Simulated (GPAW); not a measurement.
# PbO2 (Fm-3m) in GPAW: electron localisation function with mBEEF

Aim: the electron localisation function of PbO2 with mBEEF.

All numbers are computed with GPAW 26.7.0; they aren't measurements. Logs are shortened: lines on timing, memory, paths and dates and some standing lists are left out, and cuts for length are marked. The log counts tension as positive stress, the text compression.

## Step 1: The crystal as given

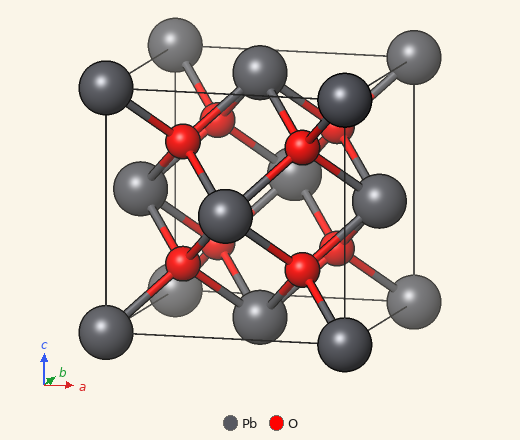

The structure, seen slightly off an axis (lead dark grey, oxygen red).

The cell comes from a database or a generator and needn't be the stable form of this composition.

## Step 2: Electron localisation function, mBEEF

File run.py:

```python
import spglib
from ase import Atoms
from ase.dft.bandgap import bandgap
from ase.io import read, write
from ase.units import Bohr, GPa
from gpaw import GPAW, PW
from gpaw.elf import elf_from_dft_calculation

atoms = read('PbO2.cif')
cell, positions, numbers = spglib.find_primitive(
    (atoms.cell[:], atoms.get_scaled_positions(), atoms.numbers), symprec=1e-4)
atoms = Atoms(numbers, cell=cell, scaled_positions=positions, pbc=True)

calc = GPAW(mode=PW(680),
            xc='mBEEF',
            kpts={'size': (5, 5, 5), 'gamma': True},
            occupations={'name': 'fermi-dirac', 'width': 0.01},
            nbands=24,
            convergence={'density': 1e-05, 'energy': 1e-05},
            maxiter=150,
            txt='gpaw.txt')
atoms.calc = calc
energy = atoms.get_potential_energy()
forces = atoms.get_forces()
stress = atoms.get_stress()
calc.write('gs.gpw')
write('result.traj', atoms)
print(f'Energy: {energy:.6f} eV')
print('Forces (eV/A):')
print(forces.round(4))
print('Stress (GPa):', (stress / GPa).round(3))
print('Fermi level:', round(calc.get_fermi_level(), 4), 'eV')
print(f'Gap: {bandgap(calc)[0]:.4f} eV, direct: {bandgap(calc, direct=True)[0]:.4f} eV')

# fields on the real-space grid
write('density.cube', atoms, data=calc.get_pseudo_density() * Bohr**3)
write('potential.cube', atoms, data=calc.get_electrostatic_potential())
write('elf.cube', atoms, data=elf_from_dft_calculation(calc).data)
```

File PbO2.cif:

```cif
data_PbO2
_cell_length_a 5.40398400
_cell_length_b 5.40398400
_cell_length_c 5.40398400
_cell_angle_alpha 90.00000000
_cell_angle_beta 90.00000000
_cell_angle_gamma 90.00000000
_space_group_name_H-M_alt 'Fm-3m'
_space_group_name_Hall '-F 4 2 3'
_space_group_IT_number 225
loop_
_space_group_symop_operation_xyz
'x,y,z'
'-x,-y,-z'
'-y,x,z'
'y,-x,-z'
'-x,-y,z'
'x,y,-z'
'y,-x,z'
'-y,x,-z'
'x,-y,-z'
'-x,y,z'
'-y,-x,-z'
'y,x,z'
'-x,y,-z'
'x,-y,z'
'y,x,-z'
'-y,-x,z'
'z,x,y'
'-z,-x,-y'
'z,-y,x'
'-z,y,-x'
'z,-x,-y'
'-z,x,y'
'z,y,-x'
'-z,-y,x'
'-z,x,-y'
'z,-x,y'
'-z,-y,-x'
'z,y,x'
'-z,-x,y'
'z,x,-y'
'-z,y,x'
'z,-y,-x'
'y,z,x'
'-y,-z,-x'
'x,z,-y'
'-x,-z,y'
'-y,z,-x'
'y,-z,x'
'-x,z,y'
'x,-z,-y'
'-y,-z,x'
'y,z,-x'
'-x,-z,-y'
'x,z,y'
'y,-z,-x'
'-y,z,x'
'x,-z,y'
'-x,z,-y'
'x,y+1/2,z+1/2'
'-x,-y+1/2,-z+1/2'
'-y,x+1/2,z+1/2'
[... 62 lines left out ...]
'-z+1/2,-x,-y+1/2'
'z+1/2,-y,x+1/2'
'-z+1/2,y,-x+1/2'
'z+1/2,-x,-y+1/2'
'-z+1/2,x,y+1/2'
'z+1/2,y,-x+1/2'
'-z+1/2,-y,x+1/2'
'-z+1/2,x,-y+1/2'
'z+1/2,-x,y+1/2'
'-z+1/2,-y,-x+1/2'
'z+1/2,y,x+1/2'
'-z+1/2,-x,y+1/2'
'z+1/2,x,-y+1/2'
'-z+1/2,y,x+1/2'
'z+1/2,-y,-x+1/2'
'y+1/2,z,x+1/2'
'-y+1/2,-z,-x+1/2'
'x+1/2,z,-y+1/2'
'-x+1/2,-z,y+1/2'
'-y+1/2,z,-x+1/2'
'y+1/2,-z,x+1/2'
'-x+1/2,z,y+1/2'
'x+1/2,-z,-y+1/2'
'-y+1/2,-z,x+1/2'
'y+1/2,z,-x+1/2'
'-x+1/2,-z,-y+1/2'
'x+1/2,z,y+1/2'
'y+1/2,-z,-x+1/2'
'-y+1/2,z,x+1/2'
'x+1/2,-z,y+1/2'
'-x+1/2,z,-y+1/2'
'x+1/2,y+1/2,z'
'-x+1/2,-y+1/2,-z'
'-y+1/2,x+1/2,z'
'y+1/2,-x+1/2,-z'
'-x+1/2,-y+1/2,z'
'x+1/2,y+1/2,-z'
'y+1/2,-x+1/2,z'
'-y+1/2,x+1/2,-z'
'x+1/2,-y+1/2,-z'
'-x+1/2,y+1/2,z'
'-y+1/2,-x+1/2,-z'
'y+1/2,x+1/2,z'
'-x+1/2,y+1/2,-z'
'x+1/2,-y+1/2,z'
'y+1/2,x+1/2,-z'
'-y+1/2,-x+1/2,z'
'z+1/2,x+1/2,y'
'-z+1/2,-x+1/2,-y'
'z+1/2,-y+1/2,x'
'-z+1/2,y+1/2,-x'
'z+1/2,-x+1/2,-y'
'-z+1/2,x+1/2,y'
'z+1/2,y+1/2,-x'
'-z+1/2,-y+1/2,x'
'-z+1/2,x+1/2,-y'
'z+1/2,-x+1/2,y'
'-z+1/2,-y+1/2,-x'
'z+1/2,y+1/2,x'
'-z+1/2,-x+1/2,y'
'z+1/2,x+1/2,-y'
'-z+1/2,y+1/2,x'
'z+1/2,-y+1/2,-x'
'y+1/2,z+1/2,x'
'-y+1/2,-z+1/2,-x'
'x+1/2,z+1/2,-y'
'-x+1/2,-z+1/2,y'
'-y+1/2,z+1/2,-x'
'y+1/2,-z+1/2,x'
'-x+1/2,z+1/2,y'
'x+1/2,-z+1/2,-y'
'-y+1/2,-z+1/2,x'
'y+1/2,z+1/2,-x'
'-x+1/2,-z+1/2,-y'
'x+1/2,z+1/2,y'
'y+1/2,-z+1/2,-x'
'-y+1/2,z+1/2,x'
'x+1/2,-z+1/2,y'
'-x+1/2,z+1/2,-y'
loop_
_atom_site_label
_atom_site_type_symbol
_atom_site_symmetry_multiplicity
_atom_site_Wyckoff_symbol
_atom_site_fract_x
_atom_site_fract_y
_atom_site_fract_z
_atom_site_occupancy
Pb1 Pb 4 a 0.0000000000 0.0000000000 0.0000000000 1
O1 O 8 c 0.2500000000 0.2500000000 0.7500000000 1
```

Potentials or basis: GPAW PAW data sets (gpaw-data 1.2.1), pw.

Started as:

```sh
$ OMP_NUM_THREADS=1 python run.py
```

gpaw.txt:

```text
__  _  _
 | _ |_)|_||  |
 |__||  | ||/\| - 26.7.0

Input parameters:
  mode=PW(ecut=680.0),
  convergence={'density': 1e-05, 'energy': 1e-05},
  kpts=MonkhorstPack(size=(5, 5, 5), gamma=True),
  maxiter=150,
  nbands=24,
  occupations=Occupations(name='fermi-dirac', width=0.01),
  xc=XC(name='mBEEF')

Diagonalizing LCAO Hamiltonian
Converting LCAO to pw mode

                    O

           O

       Pb

Atoms  # Å, Bohr magnetons
|   | symbol |        x |        y |        z |    initial magnetic moments |
|---|--------|----------|----------|----------|-----------------------------|
| 0 |     Pb | 0.000000 | 0.000000 | 0.000000 | ( 0.0000,  0.0000,  0.0000) |
| 1 |      O | 4.052988 | 4.052988 | 4.052988 | ( 0.0000,  0.0000,  0.0000) |
| 2 |      O | 1.350996 | 1.350996 | 1.350996 | ( 0.0000,  0.0000,  0.0000) |

Unit cell  # Å
| periodic |        x |        y |        z |  lengths |    angles |
|----------|----------|----------|----------|----------|-----------|
|      yes | 0.000000 | 2.701992 | 2.701992 | 3.821194 | 60.000000 |
|      yes | 2.701992 | 0.000000 | 2.701992 | 3.821194 | 60.000000 |
|      yes | 2.701992 | 2.701992 | 0.000000 | 3.821194 | 60.000000 |

Number of symmetries: 48
Symmetry operations  # r_c * U_cc + t_c -> r_c
|    | kind |            matrix            |
|----|------|------------------------------|
|  0 |  σ   |  1, 0, 0,  1, 0,-1,  1,-1, 0 |
|  1 |  C2  |  1, 0, 0,  1,-1, 0,  1, 0,-1 |
|  2 |  E   |  1, 0, 0,  0, 1, 0,  0, 0, 1 |
|  3 |  σ   |  1, 0, 0,  0, 0, 1,  0, 1, 0 |
|  4 |  C4  |  1, 0,-1,  1, 0, 0,  1,-1, 0 |
|  5 |  S6  |  1, 0,-1,  1,-1, 0,  1, 0, 0 |
|  6 |  σ   |  1, 0,-1,  0, 1,-1,  0, 0,-1 |
|  7 |  C3  |  1, 0,-1,  0, 0,-1,  0, 1,-1 |
|  8 |  S6  |  1,-1, 0,  1, 0, 0,  1, 0,-1 |
|  9 |  C4  |  1,-1, 0,  1, 0,-1,  1, 0, 0 |
| 10 |  C3  |  1,-1, 0,  0,-1, 1,  0,-1, 0 |
| 11 |  σ   |  1,-1, 0,  0,-1, 0,  0,-1, 1 |
| 12 |  σ   |  0, 1, 0,  1, 0, 0,  0, 0, 1 |
| 13 |  C4  |  0, 1, 0,  0, 1,-1, -1, 1, 0 |
| 14 |  C3  |  0, 1, 0,  0, 0, 1,  1, 0, 0 |
| 15 |  S6  |  0, 1, 0, -1, 1, 0,  0, 1,-1 |
| 16 |  C2  |  0, 1,-1,  1, 0,-1,  0, 0,-1 |
| 17 |  σ   |  0, 1,-1,  0, 1, 0, -1, 1, 0 |
| 18 |  S4  |  0, 1,-1,  0, 0,-1,  1, 0,-1 |
| 19 |  C4  |  0, 1,-1, -1, 1, 0,  0, 1, 0 |
| 20 |  C3  |  0, 0, 1,  1, 0, 0,  0, 1, 0 |
| 21 |  σ   |  0, 0, 1,  0, 1, 0,  1, 0, 0 |
| 22 |  S6  |  0, 0, 1,  0,-1, 1, -1, 0, 1 |
| 23 |  C4  |  0, 0, 1, -1, 0, 1,  0,-1, 1 |
| 24 |  S4  |  0, 0,-1,  1, 0,-1,  0, 1,-1 |
| 25 |  C3  |  0, 0,-1,  0, 1,-1,  1, 0,-1 |
| 26 |  C2  |  0, 0,-1,  0,-1, 0, -1, 0, 0 |
| 27 |  S6  |  0, 0,-1, -1, 0, 0,  0,-1, 0 |
| 28 |  S4  |  0,-1, 1,  1,-1, 0,  0,-1, 0 |
| 29 |  C4  |  0,-1, 1,  0, 0, 1, -1, 0, 1 |
| 30 |  C2  |  0,-1, 1,  0,-1, 0,  1,-1, 0 |
| 31 |  σ   |  0,-1, 1, -1, 0, 1,  0, 0, 1 |
| 32 |  C3  |  0,-1, 0,  1,-1, 0,  0,-1, 1 |
| 33 |  S6  |  0,-1, 0,  0, 0,-1, -1, 0, 0 |
| 34 |  S4  |  0,-1, 0,  0,-1, 1,  1,-1, 0 |
| 35 |  C2  |  0,-1, 0, -1, 0, 0,  0, 0,-1 |
| 36 |  C2  | -1, 1, 0,  0, 1, 0,  0, 1,-1 |
| 37 |  S6  | -1, 1, 0,  0, 1,-1,  0, 1, 0 |
| 38 |  S4  | -1, 1, 0, -1, 0, 1, -1, 0, 0 |
| 39 |  C3  | -1, 1, 0, -1, 0, 0, -1, 0, 1 |
| 40 |  S6  | -1, 0, 1,  0, 0, 1,  0,-1, 1 |
| 41 |  C2  | -1, 0, 1,  0,-1, 1,  0, 0, 1 |
| 42 |  C3  | -1, 0, 1, -1, 1, 0, -1, 0, 0 |
| 43 |  S4  | -1, 0, 1, -1, 0, 0, -1, 1, 0 |
| 44 |  C2  | -1, 0, 0,  0, 0,-1,  0,-1, 0 |
| 45 |  i   | -1, 0, 0,  0,-1, 0,  0, 0,-1 |
| 46 |  σ   | -1, 0, 0, -1, 1, 0, -1, 0, 1 |
| 47 |  C2  | -1, 0, 0, -1, 0, 1, -1, 1, 0 |

BZ-sampling:
  Number of BZ points: 125
  Number of IBZ points: 10

  Monkhorst-Pack size: [5, 5, 5]
  Monkhorst-Pack shift: [0, 0, 0]

K-points  # in reciprocal-cell coordinates
|   |                                coordinates |     weight |
|---|--------------------------------------------|------------|
| 0 | (  0.00000000,   0.00000000,   0.00000000) | 0.00800000 |
| 1 | (  0.20000000,   0.20000000,   0.00000000) | 0.04800000 |
| 2 | (  0.20000000,   0.20000000,   0.20000000) | 0.06400000 |
| 3 | (  0.40000000,   0.20000000,  -0.20000000) | 0.19200000 |
| 4 | (  0.40000000,   0.20000000,   0.20000000) | 0.09600000 |
| 5 | (  0.40000000,   0.40000000,  -0.40000000) | 0.19200000 |
| 6 | (  0.40000000,   0.40000000,  -0.20000000) | 0.09600000 |
| 7 | (  0.40000000,   0.40000000,   0.00000000) | 0.04800000 |
| 8 | (  0.40000000,   0.40000000,   0.20000000) | 0.19200000 |
| 9 | (  0.40000000,   0.40000000,   0.40000000) | 0.06400000 |

Plane wave coefficients: 1639
Cutoff: 680.0 eV

Spin-components: 1 (collinear spins)
Bands:           24
Projectors:      16
Spin-degeneracy: 2
Datatype:        complex128

Parallelization:
  kpt:    1
  domain: 1
  band:   1

Density:
  Valence electrons: 26.0
  Components: 1
  Grid points: [24 24 24]
  Charge: 0.0  # |e|

Potential:
  Grid points: [24 24 24]

species:
  Pb:
    name:    Lead
    Z:       82.0
    valence: 14
    core:    68
    charge:  0.0  # [|e|]
    compensation charges:
      type: gauss
      rc: 0.38  # [Å]
      lmax: 2
    cutoffs:
      filter: 2.36  # [Å]
      core: 2.43  # [Å]
    projectors
    | kind |    occ | energy [eV] | rcut [Å] |
    |------|--------|-------------|----------|
    |   6s |  2.000 |     -11.969 |    1.259 |
    |   6p |  2.000 |      -3.506 |    1.275 |
    |   5d | 10.000 |     -21.211 |    1.217 |
    |    s |        |      15.243 |    1.259 |
    |    p |        |      23.705 |    1.275 |
    |    d |        |       6.001 |    1.217 |

    Using partial waves for Pb as LCAO basis

  O:
    name:    Oxygen
    Z:       8.0
    valence: 6
    core:    2
    charge:  0.0  # [|e|]
    compensation charges:
      type: gauss
      rc: 0.21  # [Å]
      lmax: 2
    cutoffs:
      filter: 1.17  # [Å]
      core: 0.83  # [Å]
    projectors
    | kind |    occ | energy [eV] | rcut [Å] |
    |------|--------|-------------|----------|
    |   2s |  2.000 |     -23.961 |    0.688 |
    |   2p |  4.000 |      -9.029 |    0.598 |
    |    s |        |       3.251 |    0.688 |
    |    p |        |      18.182 |    0.598 |
    |    d |        |       0.000 |    0.619 |

    Using partial waves for O as LCAO basis

Reference energy: -571356.167966  # eV

eigensolver:
  PPCG
  Converge bands: occupied
  niter=2

density mixing:
  MSR1-Mixer
  Pratt-step length: 0.05
  Maximum mixing coefficient: 0.75
  Old densities: 10
  SVD Regularization: 0.005
  Good broyden scale: 1.0
  Trust region scale: 1.0
  Backstep threshold: 4.0
  History deletion threshold: 6.0
  Fourier metric: weight=20.0, sigma=0.015

occupation numbers:
  Fermi-Dirac:
    width: 0.0100  # eV

poisson solver:
  ecut: 5440.0  # eV

xc functional:
  name: mBEEF with 2 nearest neighbor stencil

convergence criteria:
- Maximum integral of absolute [dens]ity change: 1e-05 electrons / valence electron
- Maximum [total energy] change in last 3 cyles: 1e-05 eV / valence electron
- Maximum integral of absolute [eigenst]ate change: 4e-08 eV^2 / valence electron
maximum number of iterations: 150

SCF iterations
|iter     | |      energy | eigst |  dens |
|---------|-|-------------|-------|-------|
|iter:   1| | -373.563679 | +0.08 |       |
|iter:   2| | -357.256229 | -0.45 | -0.92 |
|iter:   3| | -367.628307 | -0.13 | -0.91 |
|iter:   4| | -357.127915 | -0.23 | -0.58 |
|iter:   5| | -355.753116 | -1.95 | -1.62 |
|iter:   6| | -355.764220 | -2.88 | -1.88 |
|iter:   7| | -355.761530 | -3.51 | -2.49 |
|iter:   8| | -355.761647 | -5.14 | -3.35 |
|iter:   9| | -355.761644c| -6.53 | -3.95 |
|iter:  10| | -355.761643c| -7.95c| -4.47 |
|iter:  11| | -355.761643c| -7.62c| -5.05c|

Converged in 11 steps
Energy contributions relative to reference atoms: (reference = -571356.167966)

Energy contributions:
  Kinetic:          61.329819
  Coulomb:         -55.403437
  Zero:             -0.164356
  External:          0.000000
  Xc:             -361.523334
  Entropy:          -0.000668
  Spinorbit:         0.000000
  ----------------------------
  Free energy:    -355.761977
  Extrapolated:   -355.761643

dipole moment: (-21.811275, -21.811275, -21.811275)  # |e|*Ang

Fermi level: 5.635
Eigenvalues  # (at kpt = [0.000, 0.000, 0.000])
| band index |      eig [eV] | occ [0-2] |
|------------|---------------|-----------|
|          0 |       -13.846 |     2.000 |
|        ... |               |           |
|          6 |       -10.115 |     2.000 |
|          7 |         3.186 |     2.000 |
|          8 |         3.789 |     2.000 |
|          9 |         3.789 |     2.000 |
|         10 |         3.789 |     2.000 |
|         11 |         4.533 |     2.000 |
[... 8 lines left out ...]
|         20 |        27.214 |     0.000 |
|         21 |        27.217 |     0.000 |
|        ... |               |           |
|         23 |        28.998 |     0.000 |

No gap
No difference between direct/indirect transitions

Forces  # eV/Ang
|        x |       y |       z |
|----------|---------|---------|
|  0.00000 | 0.00000 | 0.00000 |  # Pb   0
|  0.00000 | 0.00000 | 0.00000 |  # O    1
| -0.00000 | 0.00000 | 0.00000 |  # O    2

Stress tensor  # eV/Ang^3
|         x |         y |         z |
|-----------|-----------|-----------|
|  0.047450 | -0.000000 | -0.000000 |
| -0.000000 |  0.047450 | -0.000000 |
| -0.000000 | -0.000000 |  0.047450 |

# Writing to gs.gpw (mode='')
```

It took 11 s on 1 thread of AMD EPYC 9R45 (Zen 5), shared host; peak memory 0.28 GiB.

Results:

```yaml
Free_energy: -355.7620 eV
Pressure: -7.6 GPa
Band_gap_on_the_k_mesh: none (metal or under the smearing width)
```

The maps below are laid out on the conventional cell.

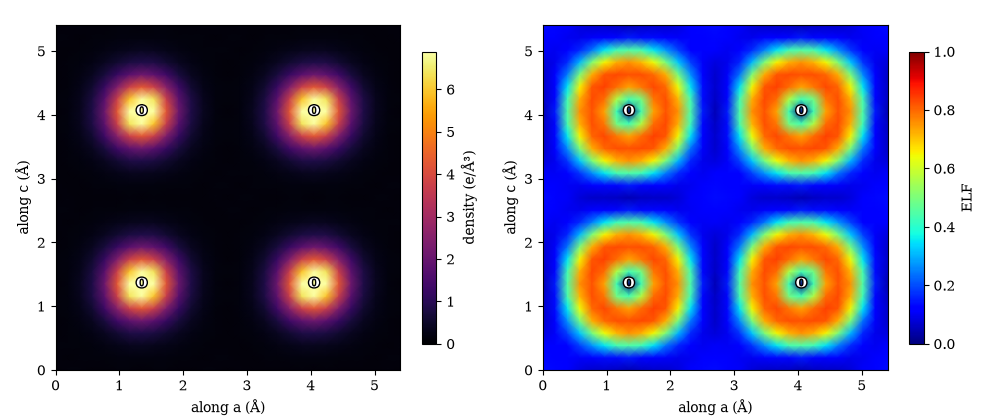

Density (left) and ELF (right) in the ac plane at y = 0.250 (fractional), which holds O. Only atoms in the plane are labelled; the density scale stops at 6.89 e/Å³. Both are smooth pseudo-fields of the valence electrons: close to the nuclei they are not physical.

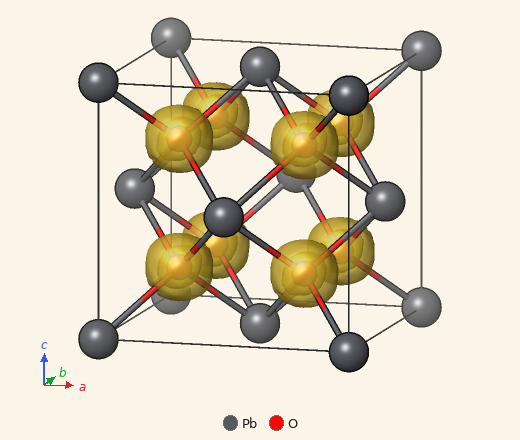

Surface of ELF = 0.79, just under the lower of the main maxima, in one cell; it is cut at the cell's faces.

The highest ELF values outside the cores: 0.85 in the shell around O, 0.6 Å from O.

Caveat: the k mesh is coarse (spacing up to 0.40 Å⁻¹), so the values aren't converged; the cutoff is short for stress and forces, so pressures can be off by a GPa or more; the PAW data sets were made with another functional, which shifts forces and pressure a little.
